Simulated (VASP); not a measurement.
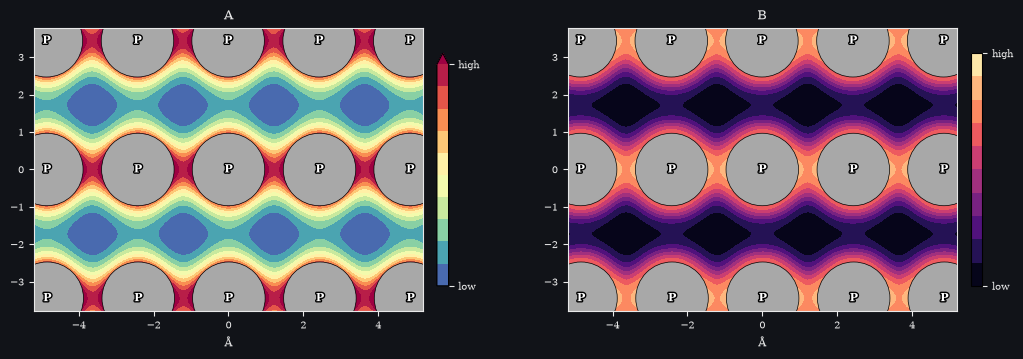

P: 2 fields on the (11̄0) plane of the calculation cell, with unlabelled colour scales. Grey discs cover the atomic cores.

Space group P2/m; a cell that goes back to a database of computed crystals (as listed there, or changed since), not necessarily the ambient phase.

These are results of Kohn-Sham DFT of a periodic cell, PBE, VASP PAW PBE potentials, recommended in VASP 6.6.1, not measurements.

The panels show electron localisation function and valence pseudo-density in some order. Assign them.

Panel A: valence pseudo-density. Panel B: electron localisation function. From the grid: P–P (2.42 Å): ρ is about 0.54 e/Å³ halfway; the ELF peaks at about 0.85 between the atoms.

The PBE single point behind this (2 atoms in its input) took 25 s of wall time on one MPI rank of Intel Xeon Platinum 8488C (Sapphire Rapids). Launch command: `mpirun -np 1 vasp_std > vasp.out`. The host was shared with other jobs, which can slow a run.
